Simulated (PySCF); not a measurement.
**Ge: band-structure run**

System: Ge (2 atoms in the cell).
Method: Kohn-Sham DFT of a periodic cell in Gaussian orbitals, LDA, DZVP-MOLOPT-SR/GTH-PBE, no spin polarisation (PySCF 2.14.0).

The structure derives from an entry of the Crystallography Open Database. It belongs to a series of runs on one base structure; here: functional = LDA.

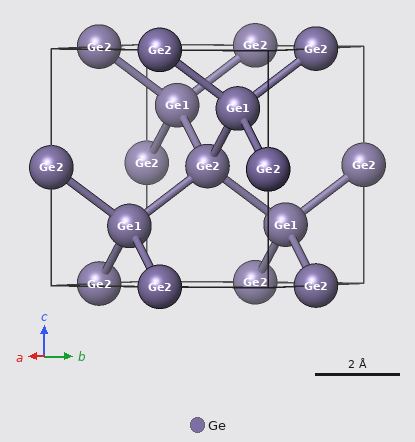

*The structure (ball-and-stick view of the cell 4 times as large as that of the calculation, set on its symmetry axes, seen at an oblique angle; atoms are numbered from 1 in the order of the input). An atom can appear more than once, as a periodic image.*

Near neighbours in the periodic cell (some may lie outside the picture): Ge has 4 Ge at 2.45 Å.

Input:
```python
import json
import numpy as np
from pyscf.pbc import gto, scf, dft, df

cell = gto.Cell()
cell.a = '''
  0.0000000000    2.8289100000    2.8289100000
  2.8289100000    0.0000000000    2.8289100000
  2.8289100000    2.8289100000    0.0000000000'''
cell.atom = '''
Ge   4.2433650000    4.2433650000    4.2433650000
Ge   2.8289100000    2.8289100000    2.8289100000'''
cell.unit = 'A'
cell.basis = 'DZVP-MOLOPT-SR-GTH-q4'
cell.pseudo = 'GTH-PBE-q4'
cell.ke_cutoff = 112  # hartree
cell.exp_to_discard = 0.02
cell.precision = 1e-08
cell.space_group_symmetry = True
cell.symmorphic = False
cell.max_memory = 5880  # MB
cell.verbose = 4
cell.build()

res = {}
kpts = cell.make_kpts([2, 2, 2], space_group_symmetry=True, time_reversal_symmetry=True)
cell.space_group_symmetry = False  # the mesh holds the operations; no search on the supercells of the integral code
mf = dft.KRKS(cell, kpts, xc='LDA_X,LDA_C_PW')
mf = mf.multigrid_numint()
mf = mf.smearing(sigma=0.00183747, method='fermi')  # hartree
mf.conv_tol = 1e-07
mf.max_cycle = 60

mf.kernel()
res.update(converged=bool(mf.converged), e_tot=mf.e_tot, nelec=cell.nelectron, nao=cell.nao, mesh=list(map(int, cell.mesh)), a=cell.lattice_vectors().tolist(), coords=cell.atom_coords().tolist(),
           mo_energy=[np.real(x).tolist() for x in mf.mo_energy], mo_occ=[np.real(x).tolist() for x in mf.mo_occ])
res.update(e_free=mf.e_free, e_zero=mf.e_zero)
res.update(kpts=kpts.kpts_scaled_ibz.tolist(), weights=kpts.weights_ibz.tolist())
res['parts'] = {k: float(np.real(v)) for k, v in mf.scf_summary.items() if np.isscalar(v)}
json.dump(res, open('results.json', 'w'))
if not mf.converged:
    raise SystemExit('SCF not converged')

print('levels (eV)')
for i, kp in enumerate(res['kpts'][:40]):
    print('k %7.4f %7.4f %7.4f  ' % tuple(kp), ' '.join('%.3f' % (x * 27.211386) for x in res['mo_energy'][i][:9]))

mf = mf.to_khf()  # unfold to the whole mesh
kpts = mf.kpts
# Mulliken populations
dm, s = np.asarray(mf.make_rdm1()), np.asarray(mf.get_ovlp())
sites = cell.aoslice_by_atom()[:, 2:]
tot = np.einsum('kij,kji->i', dm, s).real / len(kpts)
res['mulliken'] = [cell.atom_charge(i) - tot[a0:a1].sum() for i, (a0, a1) in enumerate(sites)]
print('Mulliken charges', np.round(res['mulliken'], 5))

scaled = np.array([[0.0, 0.0, 0.0], [0.1, 0.0, 0.1], [0.2, 0.0, 0.2], [0.3, 0.0, 0.3], [0.4, 0.0, 0.4], [0.5, 0.0, 0.5], [0.5, 0.125, 0.625], [0.5, 0.25, 0.75], [0.375, 0.375, 0.75], [0.3125, 0.3125, 0.625], [0.25, 0.25, 0.5], [0.1875, 0.1875, 0.375], [0.125, 0.125, 0.25], [0.0625, 0.0625, 0.125], [0.0, 0.0, 0.0], [0.1, 0.1, 0.1], [0.2, 0.2, 0.2], [0.3, 0.3, 0.3], [0.4, 0.4, 0.4], [0.5, 0.5, 0.5], [0.53125, 0.4375, 0.53125], [0.5625, 0.375, 0.5625], [0.59375, 0.3125, 0.59375], [0.625, 0.25, 0.625], [0.5625, 0.25, 0.6875], [0.5, 0.25, 0.75], [0.5, 0.3, 0.7], [0.5, 0.35, 0.65], [0.5, 0.4, 0.6], [0.5, 0.45, 0.55], [0.5, 0.5, 0.5], [0.475, 0.475, 0.55], [0.45, 0.45, 0.6], [0.425, 0.425, 0.65], [0.4, 0.4, 0.7], [0.375, 0.375, 0.75], [0.625, 0.25, 0.625], [0.583333, 0.166667, 0.583333], [0.541667, 0.083333, 0.541667], [0.5, 0.0, 0.5]])  # GXWKGLUWLK,UX
e_kn = mf.get_bands(cell.get_abs_kpts(scaled))[0]
res.update(band_k=np.asarray(scaled).tolist(), bands=np.asarray(e_kn).real.tolist())
for kp, e in zip(scaled, np.asarray(e_kn).real):
    print('k %7.4f %7.4f %7.4f  ' % tuple(kp), ' '.join('%8.3f' % (x * 27.211386) for x in e[:10]))
res['done'] = True
json.dump(res, open('results.json', 'w'))
```

Machine: 4 threads of Intel Xeon @ 2.50GHz (Skylake/Cascade Lake), 189 GiB of memory available, shared host.

Launch command:
```bash
OMP_NUM_THREADS=4 python -u run.py > log
```

The program's output:
```
Discarded 0 diffused primitive functions, 0 contracted functions

PySCF version 2.14.0

[INPUT] verbose = 4
[INPUT] num. atoms = 2
[INPUT] num. electrons = 8
[INPUT] charge = 0
[INPUT] spin (= nelec alpha-beta = 2S) = 0
[INPUT] symmetry False subgroup None
[INPUT] Mole.unit = A
[INPUT] Symbol           X                Y                Z      unit          X                Y                Z       unit  Magmom
[INPUT]  1 Ge     4.243365000000   4.243365000000   4.243365000000 AA    8.018797696565   8.018797696565   8.018797696565 Bohr   0.0
[INPUT]  2 Ge     2.828910000000   2.828910000000   2.828910000000 AA    5.345865131043   5.345865131043   5.345865131043 Bohr   0.0

nuclear repulsion = -8.061255437008
number of shells = 6
number of NR pGTOs = 72
number of NR cGTOs = 26
basis = DZVP-MOLOPT-SR-GTH-q4
ecp = {}
lattice vectors  a1 [0.000000000, 5.345865131, 5.345865131]
                 a2 [5.345865131, 0.000000000, 5.345865131]
                 a3 [5.345865131, 5.345865131, 0.000000000]
dimension = 3
low_dim_ft_type = None
Cell volume = 305.551
exp_to_discard = 0.02
rcut = 23.116148211909977 (nimgs = [4 4 4])
precision = 1e-08
pseudo = GTH-PBE-q4
ke_cutoff = 112
    = [40 40 40] mesh (64000 PWs)
[Cell] Point group symbol:  m-3m
time reversal: False
k-points in IBZ                         weights
  0:  0.000000,  0.000000,  0.000000    1/8
  1:  0.500000,  0.500000,  0.000000    3/8
  2:  0.500000,  0.500000,  0.500000    4/8

******** <class 'pyscf.pbc.scf.smearing.SmearingKsymAdaptedKRKS'> ********
method = SmearingKsymAdaptedKRKS
initial guess = minao
damping factor = 0
level_shift factor = 0
DIIS = <class 'pyscf.scf.diis.CDIIS'>
diis_start_cycle = 1
diis_space = 8
diis_damp = 0
SCF conv_tol = 1e-07
SCF conv_tol_grad = None
SCF max_cycles = 60
direct_scf = True
direct_scf_tol = 1e-13

******** PBC SCF flags ********
N kpts (BZ) = 8
N kpts (IBZ) = 3
Exchange divergence treatment (exxdiv) = ewald
    madelung (= occupied orbital energy shift) = 0.21441160418963823
    Total energy shift due to Ewald probe charge = -1/2 * Nelec*madelung = -0.857646416759
DF object = <pyscf.pbc.df.fft.FFTDF object>
XC functionals = LDA_X,LDA_C_PW
small_rho_cutoff = 0
Uniform grid, mesh = [40 40 40]
Set gradient conv threshold to 0.000316228
nelec by numeric integration = 7.999869805019936
init E= -7.52151420925121
    sigma = 0.00183747  Optimized mu = 0.243475755488  entropy = 1.51570090987
nelec by numeric integration = 8.0000000000005
    Total E(T) = -7.7179532966854  Free energy = -7.72073835163626  E0 = -7.71934582416083
cycle= 1 E= -7.7179532966854  delta_E= -0.196  |g|= 0.0946  |ddm|=  4.1
    sigma = 0.00183747  Optimized mu = 0.217484701103  entropy = 1.03495609798
nelec by numeric integration = 8.000000000000083
    Total E(T) = -7.72242476436026  Free energy = -7.72432646514161  E0 = -7.72337561475094
cycle= 2 E= -7.72242476436026  delta_E= -0.00447  |g|= 0.0441  |ddm|=  4.1
    sigma = 0.00183747  Optimized mu = 0.226138488921  entropy = 1.24593072433
nelec by numeric integration = 8.00000000000015
    Total E(T) = -7.72296584843057  Free energy = -7.72525520875861  E0 = -7.72411052859459
cycle= 3 E= -7.72296584843057  delta_E= -0.000541  |g|= 0.002  |ddm|= 2.19
    sigma = 0.00183747  Optimized mu = 0.226395591626  entropy = 1.24940344685
nelec by numeric integration = 8.000000000000162
    Total E(T) = -7.72296128625942  Free energy = -7.72525702761091  E0 = -7.72410915693517
cycle= 4 E= -7.72296128625942  delta_E= 4.56e-06  |g|= 2.28e-05  |ddm|= 0.0919
    sigma = 0.00183747  Optimized mu = 0.226397423703  entropy = 1.2493883567
nelec by numeric integration = 8.000000000000156
    Total E(T) = -7.72296131418536  Free energy = -7.72525702780914  E0 = -7.72410917099725
cycle= 5 E= -7.72296131418536  delta_E= -2.79e-08  |g|= 6.14e-07  |ddm|= 0.00126
    sigma = 0.00183747  Optimized mu = 0.226397659623  entropy = 1.24939469959
nelec by numeric integration = 8.000000000000156
    Total E(T) = -7.72296130253086  Free energy = -7.72525702780952  E0 = -7.72410916517019
Extra cycle  E= -7.72296130253086  delta_E= 1.17e-08  |g|= 3.59e-07  |ddm|= 5.48e-05
converged SCF energy = -7.72296130253086
levels (eV)
k  0.0000  0.0000  0.0000   -6.576 6.156 6.156 6.156 6.257 8.564 8.564 8.564 16.679
k  0.5000  0.5000  0.0000   -2.721 -2.721 2.988 2.988 6.561 6.561 15.717 15.717 19.248
k  0.5000  0.5000  0.5000   -4.487 -1.546 4.721 4.721 6.197 9.781 9.781 15.004 18.009
Mulliken charges [-0.  0.]
nelec by numeric integration = 8.000000000000156
k  0.0000  0.0000  0.0000     -6.576    6.156    6.156    6.156    6.257    8.564    8.564    8.564   16.679   16.679
k  0.1000  0.0000  0.1000     -6.417    4.269    5.486    5.486    8.057    8.169    9.444    9.444   16.015   16.913
k  0.2000  0.0000  0.2000     -5.938    2.379    4.475    4.475    7.344    9.122   11.073   11.073   15.099   17.623
k  0.3000  0.0000  0.3000     -5.149    0.559    3.665    3.665    6.664    8.418   12.874   12.874   15.833   18.826
k  0.4000  0.0000  0.4000     -4.066   -1.159    3.159    3.159    6.379    7.259   14.663   14.663   17.598   20.292
k  0.5000  0.0000  0.5000     -2.721   -2.721    2.988    2.988    6.561    6.561   15.717   15.717   19.248   19.248
k  0.5000  0.1250  0.6250     -2.668   -2.668    2.456    2.456    7.854    7.854   13.929   13.929   17.894   17.894
k  0.5000  0.2500  0.7500     -2.611   -2.611    2.053    2.053   10.470   10.470   10.766   10.766   17.687   17.687
k  0.3750  0.3750  0.7500     -3.172   -2.138    1.604    3.439    7.003   10.178   13.488   13.530   15.142   17.533
k  0.3125  0.3125  0.6250     -3.866   -1.407    1.538    3.964    7.501   12.085   12.256   12.499   14.133   16.391
k  0.2500  0.2500  0.5000     -4.708   -0.382    2.095    4.608    7.983   10.843   11.472   11.528   15.644   17.054
k  0.1875  0.1875  0.3750     -5.485    0.930    3.073    5.256    8.101    9.856   10.349   11.445   15.408   18.398
k  0.1250  0.1250  0.2500     -6.082    2.516    4.306    5.768    7.841    9.141    9.523   10.967   15.708   16.990
k  0.0625  0.0625  0.1250     -6.452    4.333    5.537    6.065    7.395    8.708    8.893    9.437   16.324   16.685
k  0.0000  0.0000  0.0000     -6.576    6.156    6.156    6.156    6.257    8.564    8.564    8.564   16.679   16.679
k  0.1000  0.1000  0.1000     -6.457    4.291    5.911    5.911    7.174    8.888    8.888    9.309   16.511   16.511
k  0.2000  0.2000  0.2000     -6.103    2.313    5.455    5.455    6.956    9.467    9.467   11.063   16.359   16.359
k  0.3000  0.3000  0.3000     -5.541    0.521    5.059    5.059    6.565    9.799    9.799   12.863   16.826   16.826
k  0.4000  0.4000  0.4000     -4.872   -0.906    4.807    4.807    6.292    9.819    9.819   14.343   18.136   18.136
k  0.5000  0.5000  0.5000     -4.487   -1.546    4.721    4.721    6.197    9.781    9.781   15.004   18.009   19.738
k  0.5312  0.4375  0.5312     -4.391   -1.524    3.744    4.542    7.114    9.643   10.168   14.630   16.980   18.966
k  0.5625  0.3750  0.5625     -4.106   -1.513    2.496    4.143    7.636   10.214   11.164   13.465   15.811   18.053
k  0.5938  0.3125  0.5938     -3.652   -1.706    1.702    3.735    7.314   11.448   12.259   12.448   15.124   17.441
k  0.6250  0.2500  0.6250     -3.172   -2.138    1.604    3.439    7.003   10.178   13.488   13.530   15.142   17.533
k  0.5625  0.2500  0.6875     -3.032   -2.234    1.719    2.789    8.184   10.281   12.257   12.381   16.293   18.191
k  0.5000  0.2500  0.7500     -2.611   -2.611    2.053    2.053   10.470   10.470   10.766   10.766   17.687   17.687
k  0.5000  0.3000  0.7000     -3.231   -2.014    1.746    2.657    9.633    9.947   11.556   11.732   16.020   18.621
k  0.5000  0.3500  0.6500     -3.763   -1.622    1.944    3.386    8.854    9.511   12.377   12.694   14.695   18.947
k  0.5000  0.4000  0.6000     -4.161   -1.507    2.714    4.074    8.058    9.418   11.243   13.831   15.551   19.040
k  0.5000  0.4500  0.5500     -4.405   -1.526    3.851    4.554    7.042    9.616   10.139   14.691   17.048   19.253
k  0.5000  0.5000  0.5000     -4.487   -1.546    4.721    4.721    6.197    9.781    9.781   15.004   18.009   19.738
k  0.4750  0.4750  0.5500     -4.426   -1.531    4.008    4.603    6.883    9.670   10.033   14.766   17.262   19.163
k  0.4500  0.4500  0.6000     -4.242   -1.507    2.963    4.313    7.589    9.806   10.712   14.020   16.212   18.396
k  0.4250  0.4250  0.6500     -3.943   -1.553    2.103    3.972    7.540   10.789   11.664   12.852   15.490   17.756
k  0.4000  0.4000  0.7000     -3.546   -1.785    1.627    3.665    7.239   11.287   12.457   12.701   15.037   17.384
k  0.3750  0.3750  0.7500     -3.172   -2.138    1.604    3.439    7.003   10.178   13.488   13.530   15.142   17.533
k  0.6250  0.2500  0.6250     -3.172   -2.138    1.604    3.439    7.003   10.178   13.488   13.530   15.142   17.533
k  0.5833  0.1667  0.5833     -2.895   -2.462    2.041    3.192    6.760    8.473   14.444   14.526   16.452   18.422
k  0.5417  0.0833  0.5417     -2.759   -2.656    2.646    3.039    6.611    7.138   15.317   15.364   17.888   19.264
k  0.5000  0.0000  0.5000     -2.721   -2.721    2.988    2.988    6.561    6.561   15.717   15.717   19.248   19.248
```

Summary:

| quantity | value |
| --- | --- |
| outcome | converged |
| space group (tolerance 0.01 Å) | Fd-3m (227) |
| electrons treated | 8 |
| free energy | −210.2150 eV |
| total energy | −210.1525 eV |
| Fermi energy | 6.161 eV |
| gap on the k-point mesh | 0.04 eV |
| gap on the band path | 0.04 eV |
| wall time | 1.8 min (CPU time 6.6 min) |
| peak memory | 0.62 GiB |

Remarks:

Points of doubt noted for this run: coarse mesh. The k-point mesh is coarse for a cell of this size, so the results may not be converged.
